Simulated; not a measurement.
## Run report: Mg8AuO8, nudged elastic band (part 2 of 2)

The same run, continued: Mg8AuO8 (defect cell, 17 atoms in the cell); DFT PBE, scalar-relativistic, plane waves, PAW, PAW set soft_1, spin-polarised; cutoff 420 eV, 2×2×2 k-mesh, Gaussian smearing of 0.02 eV, collinear spins. The structure derives from an entry of the Crystallography Open Database. The run did not end well. One setting was made poor on purpose. It belongs to a series of runs on one base structure; here: band between the two ends.

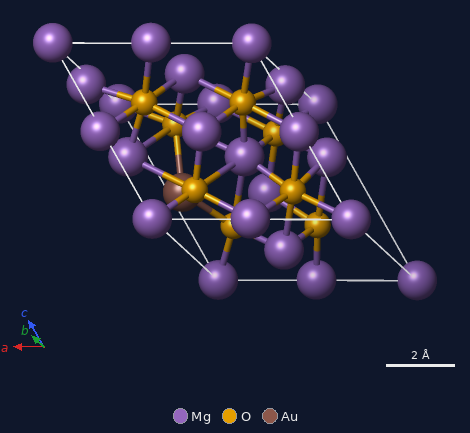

Figure 1. The input geometry (ball-and-stick view of the cell of the calculation, seen at an oblique angle).

## Output, continued
```
  k-point 0 ↑: bands = ["-92.5262", "-62.6600", "-62.5894", "-62.1890", "-62.1652", "-61.5835", "-61.5627", "-61.0216", "-60.9387", "-44.2479", "-43.9965", "-43.9780", "-29.7575", "-29.3800", "-29.3716", "-29.3574", "-29.2808", "-29.2537", "-29.0253", "-28.9923", "-28.9267", "-28.9208", "-28.8986", "-28.8860", "-28.3667", "-28.3490", "-28.3465", "-28.3343", "-28.3281", "-28.2977", "-27.8069", "-27.7982", "-27.7802", "-27.7241", "-27.7144", "-27.6813", "-7.4223", "-6.6117", "-6.2880", "-5.9627", "-5.7956", "-5.0745", "-4.9418", "-4.6156", "4.7590", "5.3842", "5.4255", "5.4403", "5.5811", "5.7100", "5.9852", "6.9758", "7.1965", "7.6605", "7.9334", "8.0765", "8.1428", "8.5158", "8.6091", "8.6825", "8.7118", "8.7828", "9.6174", "9.6770", "9.7099", "9.9991", "10.0212", "10.1006", "10.3307", "10.8584", "11.6170", "11.9801", "12.3003", "14.2123", "16.1424", "17.5155", "17.6423", "17.6709", "18.4992", "18.8176", "19.1430", "19.6503", "19.8978", "20.5201", "22.1589", "22.3266", "22.7076", "22.8170", "23.3617", "23.4723", "24.7759"]
  k-point 1 ↑: bands = ["-92.5262", "-62.6619", "-62.5875", "-62.1890", "-62.1652", "-61.5835", "-61.5627", "-61.0216", "-60.9387", "-44.2482", "-43.9965", "-43.9780", "-29.7307", "-29.4070", "-29.3700", "-29.3583", "-29.2797", "-29.2543", "-29.0257", "-28.9923", "-28.9263", "-28.9203", "-28.8980", "-28.8859", "-28.3669", "-28.3495", "-28.3464", "-28.3335", "-28.3287", "-28.2974", "-27.8072", "-27.7986", "-27.7719", "-27.7246", "-27.7153", "-27.6909", "-7.1511", "-6.6143", "-6.4564", "-6.0781", "-5.8240", "-5.0610", "-5.0412", "-4.6273", "5.3489", "5.4612", "5.8590", "6.1251", "6.1292", "6.3337", "6.5845", "6.9908", "7.2681", "7.3173", "7.4360", "7.5729", "7.6752", "8.0564", "8.0640", "8.1385", "8.6214", "8.6709", "8.7679", "9.2705", "9.3475", "9.6075", "9.8087", "10.3009", "10.3211", "10.6984", "11.0115", "11.9503", "12.4389", "15.5419", "16.3879", "17.9930", "18.5093", "19.1263", "19.3333", "19.4312", "19.5311", "20.8267", "21.1744", "21.2718", "21.8123", "21.8265", "22.4857", "22.8970", "23.0159", "23.0977", "23.5318"]
  k-point 2 ↑: bands = ["-92.5262", "-62.6619", "-62.5875", "-62.1890", "-62.1652", "-61.5835", "-61.5627", "-61.0216", "-60.9387", "-44.2482", "-43.9965", "-43.9780", "-29.7307", "-29.4065", "-29.3703", "-29.3583", "-29.2797", "-29.2545", "-29.0258", "-28.9922", "-28.9263", "-28.9202", "-28.8980", "-28.8859", "-28.3669", "-28.3498", "-28.3462", "-28.3336", "-28.3287", "-28.2975", "-27.8068", "-27.7984", "-27.7712", "-27.7249", "-27.7154", "-27.6915", "-7.1539", "-6.6143", "-6.4449", "-6.0931", "-5.8193", "-5.0818", "-5.0177", "-4.6275", "5.3483", "5.4511", "5.8605", "6.1188", "6.1650", "6.3516", "6.5834", "7.0162", "7.2041", "7.3253", "7.4334", "7.5837", "7.6608", "8.0537", "8.0768", "8.1433", "8.5913", "8.6508", "8.7572", "9.2965", "9.3810", "9.5806", "9.8030", "10.2774", "10.3222", "10.6472", "11.0438", "12.0630", "12.4138", "15.4745", "16.3836", "18.0158", "18.5655", "19.1231", "19.3999", "19.4361", "19.4634", "20.7866", "21.1591", "21.3352", "21.7558", "21.8115", "22.5034", "22.8851", "23.0710", "23.1073", "23.5359"]
  k-point 7 ↓: bands = ["-92.5262", "-62.6600", "-62.5894", "-62.1890", "-62.1652", "-61.5834", "-61.5628", "-61.0216", "-60.9387", "-44.2479", "-43.9965", "-43.9780", "-29.7566", "-29.3798", "-29.3713", "-29.3571", "-29.2804", "-29.2534", "-29.0226", "-28.9947", "-28.9225", "-28.9202", "-28.8994", "-28.8911", "-28.3633", "-28.3477", "-28.3428", "-28.3294", "-28.3290", "-28.3089", "-27.8077", "-27.7987", "-27.7809", "-27.7248", "-27.7149", "-27.6815", "-7.0086", "-6.9188", "-6.2721", "-5.9588", "-5.8270", "-5.1127", "-4.9630", "-4.8572", "5.5446", "5.7020", "5.8520", "6.0004", "6.0841", "6.3995", "6.6108", "6.8893", "7.1289", "7.1792", "7.4461", "7.7793", "7.8769", "7.9579", "8.1034", "8.4247", "8.6985", "8.7432", "8.9771", "9.1510", "9.2296", "9.6198", "9.6385", "10.0392", "10.2993", "10.6244", "10.9050", "11.5995", "12.0532", "16.2575", "16.6345", "17.8783", "18.3562", "18.8403", "19.2988", "20.0197", "20.3789", "20.5560", "20.6637", "20.7501", "21.6735", "21.8688", "22.3647", "22.5485", "22.9315", "23.3824", "23.8308"]
End of that report.
this run last wrote the band of iteration 6 to [file]
Error: NEB band did not converge after 6 iterations: max|band force component| = 5.49e-2 eV/Å (threshold 5.0e-2); raise `neb.max_iterations` in a new run, which can start from the last band evaluated (`neb.initial_path`, with `crystal.atoms` and `neb.final_atoms` set to its first and last images), add images, or start from endpoints closer to local minima. Where this run's directory can be resumed (`checkpoint.write`), a resume goes on for up to `neb.max_iterations` more; to start a new run from the last band, take its images' positions from the `neb_iteration` event of iteration 6 (`data.images[].positions_ang`), in the event stream of the run that computed that iteration (not this run's, if it was resumed behind it). With `checkpoint.write`, `steps/00-neb/state/checkpoint.json` in the run directory holds the last saved band, under `neb.evaluated.images[].positions_ang` (a band under a hybrid functional on support functions is neither saved nor resumed: `neb.initial_path` says where its path is): check the last entry of `neb.iterations` there, which is earlier than 6 if that iteration was not saved or its write failed. If the band's step has no `state` directory and holds `state.next`, a write was cut short, and the file is under `state.next` instead (behind a loss of power it can be under `state.prev`)
this run wrote the band of iteration 6 to [file] as well, whether or not its events were kept: a new run's `neb.initial_path` can list its `images[].positions_ang`
a run's events are kept only if it was started with --events-out <file>, and are in that file
```

## The last band as extended XYZ (Å, eV, eV/Å)
```
17
Lattice="0.0000 4.2370 4.2370 4.2370 0.0000 4.2370 4.2370 4.2370 0.0000" Properties=species:S:1:pos:R:3:forces:R:3 image=0 energy=-33087.57723
Mg    0.0068   -0.0065   -0.0071   -0.0015  -0.0024   0.0016
O     1.9709    2.2899    2.2666    0.0107   0.0009   0.0143
Mg    1.9479    2.2858   -0.1709   -0.0051   0.0010  -0.0006
O     4.2241    4.2433    2.1074   -0.0023  -0.0003  -0.0020
Mg    1.9189   -0.2031    2.3185   -0.0032   0.0037  -0.0026
O     4.2289    2.1060    4.2442   -0.0086  -0.0028   0.0012
Mg    4.4050    2.2828    2.2862   -0.0013   0.0044   0.0029
O     6.3666    4.2441    4.2499    0.0003   0.0046   0.0003
Mg    0.0213    2.1428    2.1396   -0.0070  -0.0088  -0.0048
O     1.9312    4.0741    4.0476   -0.0084  -0.0216  -0.0058
Mg    2.1129    4.2323    2.1238   -0.0016  -0.0030   0.0018
O     4.3809    6.5199    4.0935    0.0136   0.0022   0.0106
Mg    2.0979    2.1423    4.2162    0.0030  -0.0064   0.0052
O     4.4236    4.0769    6.5402   -0.0096   0.0205  -0.0067
Mg    4.4301    4.0416    4.0442   -0.0004  -0.0014  -0.0050
O     6.3628    6.3409    6.3473    0.0000  -0.0019  -0.0071
Au    3.1678    5.2389    5.3001    0.0215   0.0114  -0.0032
17
Lattice="0.0000 4.2370 4.2370 4.2370 0.0000 4.2370 4.2370 4.2370 0.0000" Properties=species:S:1:pos:R:3:forces:R:3 image=1 energy=-33087.25535
Mg    0.1020   -0.0131   -0.0167    0.0388  -0.0304  -0.0396
O     2.0415    2.4198    2.4095   -0.2091   0.0029   0.0165
Mg    1.9424    2.4075   -0.2889   -0.3524  -0.1362   0.1269
O     4.2322    4.2155    2.1400   -0.0299   0.0387  -0.0263
Mg    1.9059   -0.3188    2.4366   -0.4529   0.1393  -0.1491
O     4.2424    2.1418    4.2142   -0.0239  -0.0209   0.0325
Mg    4.2731    2.1899    2.1915    0.0762   0.1231   0.1443
O     6.3580    4.2839    4.2898   -0.0677  -0.0670  -0.0662
Mg    0.1138    2.1357    2.1317    0.0464   0.0303   0.0227
O     2.0145    3.9402    3.9301   -0.1241  -0.0155  -0.0007
Mg    2.1305    4.2806    2.0756   -0.0484  -0.0054   0.0071
O     4.3132    6.4224    4.1651    0.0751   0.0583  -0.0774
Mg    2.1293    2.0816    4.2747   -0.0501   0.0130  -0.0117
O     4.3330    4.1604    6.4276    0.1126  -0.0781   0.0569
Mg    4.2796    4.1602    4.1605    0.1055  -0.1334  -0.1092
O     6.3503    6.3014    6.3078   -0.0318   0.0712   0.0719
Au    2.7063    5.2653    5.3122    0.9355   0.0103   0.0015
17
Lattice="0.0000 4.2370 4.2370 4.2370 0.0000 4.2370 4.2370 4.2370 0.0000" Properties=species:S:1:pos:R:3:forces:R:3 image=2 energy=-33086.36643
Mg    0.0410   -0.0058   -0.0077   -0.0119  -0.0102  -0.0109
O     2.1546    2.4087    2.4032    0.0241  -0.0328  -0.0040
Mg    2.1261    2.4775   -0.3598    0.0532   0.0094  -0.0108
O     4.2187    4.1969    2.1546    0.0063  -0.0020   0.0093
Mg    2.1111   -0.3834    2.5010   -0.0495  -0.0003   0.0012
O     4.2258    2.1534    4.1992   -0.0131   0.0077  -0.0010
Mg    4.1929    2.1238    2.1259    0.0122   0.0050   0.0169
O     6.3705    4.3205    4.3280    0.0144   0.0051   0.0137
Mg    0.0538    2.1321    2.1295   -0.0071   0.0100   0.0105
O     2.0783    3.9520    3.9466   -0.0167   0.0041   0.0331
Mg    2.1172    4.2880    2.0670   -0.0023  -0.0016   0.0012
O     4.2461    6.3931    4.2015    0.0041   0.0023  -0.0084
Mg    2.1170    2.0681    4.2869    0.0002   0.0043  -0.0044
O     4.2513    4.2010    6.3942    0.0030  -0.0093   0.0013
Mg    4.1801    4.2236    4.2249    0.0077  -0.0174  -0.0043
O     6.3380    6.2637    6.2714   -0.0156  -0.0136  -0.0049
Au    2.1159    5.2831    5.3093   -0.0091   0.0394  -0.0386
17
Lattice="0.0000 4.2370 4.2370 4.2370 0.0000 4.2370 4.2370 4.2370 0.0000" Properties=species:S:1:pos:R:3:forces:R:3 image=3 energy=-33087.26407
Mg   -0.0404   -0.0733   -0.0751   -0.0739  -0.1426  -0.1240
O     2.2221    2.4240    2.4134    0.1164   0.0032   0.0183
Mg    2.2992    2.4066   -0.2889    0.3526  -0.1306   0.1384
O     4.1400    4.1630    2.1959   -0.1086  -0.0582   0.0798
Mg    2.3220   -0.3168    2.4348    0.4330   0.1522  -0.1425
O     4.1560    2.1911    4.1685   -0.0899   0.0764  -0.0574
Mg    4.1337    2.1337    2.1313   -0.0362   0.0445   0.0347
O     6.3586    4.2841    4.2904    0.0334  -0.0779  -0.0726
Mg   -0.0474    2.1979    2.1949   -0.1027   0.1067   0.1284
O     2.1937    3.9469    3.9363    0.2029  -0.0177  -0.0041
Mg    2.1047    4.2789    2.0748    0.0527  -0.0088   0.0071
O     4.2317    6.3775    4.2133    0.0242  -0.0318   0.0221
Mg    2.1053    2.0809    4.2725    0.0526   0.0138  -0.0145
O     4.2368    4.2159    6.3754    0.0257   0.0238  -0.0340
Mg    4.1210    4.2229    4.2201   -0.0430  -0.0263  -0.0342
O     6.3509    6.3022    6.3083    0.0674   0.0686   0.0738
Au    1.5211    5.2830    5.3242   -0.9066   0.0048  -0.0194
17
Lattice="0.0000 4.2370 4.2370 4.2370 0.0000 4.2370 4.2370 4.2370 0.0000" Properties=species:S:1:pos:R:3:forces:R:3 image=4 energy=-33087.57738
Mg   -0.1720   -0.1708   -0.1675   -0.0013   0.0004  -0.0016
O     2.3031    2.3039    2.2794    0.0000   0.0008   0.0038
Mg    2.2881    2.2894   -0.1684    0.0014   0.0029  -0.0028
O     4.0505    4.0512    2.2786    0.0029   0.0038  -0.0050
Mg    2.3117   -0.1949    2.3146    0.0039  -0.0027   0.0029
O     4.0878    2.2662    4.0674    0.0010  -0.0057   0.0030
Mg    4.2290    2.1248    2.1239    0.0001   0.0000   0.0002
O     6.3459    4.2452    4.2492    0.0010   0.0000   0.0004
Mg   -0.1970    2.3140    2.3159   -0.0011   0.0020  -0.0001
O     2.2643    4.0895    4.0687   -0.0046   0.0002   0.0014
Mg    2.1240    4.2299    2.1244   -0.0011   0.0008  -0.0012
O     4.2439    6.3471    4.2495    0.0004   0.0004   0.0011
Mg    2.1373    2.1384    4.2131   -0.0006  -0.0010   0.0010
O     4.2473    4.2487    6.3479    0.0005   0.0007   0.0010
Mg    4.2155    4.2167    4.2130    0.0005  -0.0002   0.0004
O     6.3422    6.3435    6.3475    0.0002   0.0004   0.0011
Au    1.0575    5.2978    5.3473   -0.0032  -0.0029  -0.0055
```

This output came from the following input.

## The input
```yaml
crystal:
  lattice:
    - [0.0, 4.237, 4.237]
    - [4.237, 0.0, 4.237]
    - [4.237, 4.237, 0.0]
  atoms:
    - { symbol: Mg, position: [-0.00241267, 0.00074002, 0.0008756] }
    - { symbol: O, position: [0.30511436, 0.22983223, 0.23533561] }
    - { symbol: Mg, position: [0.01971471, -0.06004741, 0.51978066] }
    - { symbol: O, position: [0.25094669, 0.24642997, 0.7505347] }
    - { symbol: Mg, position: [0.02319768, 0.52400306, -0.0711223] }
    - { symbol: O, position: [0.25032559, 0.75136444, 0.24672859] }
    - { symbol: Mg, position: [0.01935736, 0.5202228, 0.51941763] }
    - { symbol: O, position: [0.25105069, 0.75199283, 0.75063607] }
    - { symbol: Mg, position: [0.50284197, 0.00213571, 0.00288714] }
    - { symbol: O, position: [0.73053775, 0.22477069, 0.23101243] }
    - { symbol: Mg, position: [0.50072877, 0.00052298, 0.49815665] }
    - { symbol: O, position: [0.73549214, 0.23064862, 0.80331651] }
    - { symbol: Mg, position: [0.50278715, 0.49230783, 0.00282596] }
    - { symbol: O, position: [0.73087238, 0.8127171, 0.23133255] }
    - { symbol: Mg, position: [0.43139426, 0.52309476, 0.52248896] }
    - { symbol: O, position: [0.74644081, 0.7516156, 0.75010992] }
    - { symbol: Au, position: [0.86985557, 0.38104318, 0.36659972] }
magnetization:
  spin_polarized: true
basis:
  ecutwfc: 420.0
kpoints:
  mp_grid: { grid: [2, 2, 2] }
hamiltonian:
  xc: pbe
  pseudopotentials: { kind: paw, paw: { folder: soft_1 } }
scf:
  occupations: { method: gaussian, width: 0.02 }
  lower_state_search: "off"
  max_iter: 72
neb:
  images: 3
  f_tol: 0.05
  max_iterations: 6
  order_check: false
  final_atoms:
    - { symbol: Mg, position: [-0.01962804, -0.01990069, -0.02068901] }
    - { symbol: O, position: [0.26908867, 0.2688865, 0.27467894] }
    - { symbol: Mg, position: [-0.01971568, -0.02001878, 0.56005259] }
    - { symbol: O, position: [0.26898079, 0.26880852, 0.68717168] }
    - { symbol: Mg, position: [-0.02265893, 0.56893691, -0.02334072] }
    - { symbol: O, position: [0.26501747, 0.6949495, 0.26983638] }
    - { symbol: Mg, position: [0.00233336, 0.49894762, 0.49916152] }
    - { symbol: O, position: [0.25353855, 0.74933674, 0.74839667] }
    - { symbol: Mg, position: [0.56961208, -0.02302954, -0.0234755] }
    - { symbol: O, position: [0.69551743, 0.26475141, 0.26966948] }
    - { symbol: Mg, position: [0.49920595, 0.00218666, 0.49912003] }
    - { symbol: O, position: [0.74966439, 0.25327984, 0.74835435] }
    - { symbol: Mg, position: [0.497307, 0.49705083, 0.00739358] }
    - { symbol: O, position: [0.74927054, 0.74893339, 0.25350133] }
    - { symbol: Mg, position: [0.49730452, 0.4970195, 0.49790002] }
    - { symbol: O, position: [0.74921524, 0.74889697, 0.74795583] }
    - { symbol: Au, position: [1.13140745, 0.13063948, 0.11894829] }
```

Launch command:
```bash
dft run input.yaml --threads 2 --pin off --max-ram 5120MiB --backend cpu --events-out ev --progress --plain --runs-dir out
```

## Outcome

| quantity | value |
| --- | --- |
| outcome | not converged |
| barrier, forward (band not converged) | 1.211 eV |
| barrier, backward | 1.211 eV |
| hardware | 2 threads of Intel Xeon (Sapphire Rapids), 32 GiB of memory available, shared host |
| wall time | 55 s (CPU time 88 s) |
| peak memory | 0.96 GiB |

The run did not converge: “NEB band did not converge after 6 iterations: max|band force component| = 5.49e-2 eV/Å (threshold 5.0e-2); raise `neb.max_iterations` in a new run, which can start from the last band evaluated (`neb.initial_path`, with `crystal.atoms` and `neb.final_atoms` set to its first and last images), add images, or start from endpoints closer to local minima …” Its last values are not results. Warnings of the run: spin is on but no starting moments are given. A deliberately poor setting: few iterations.
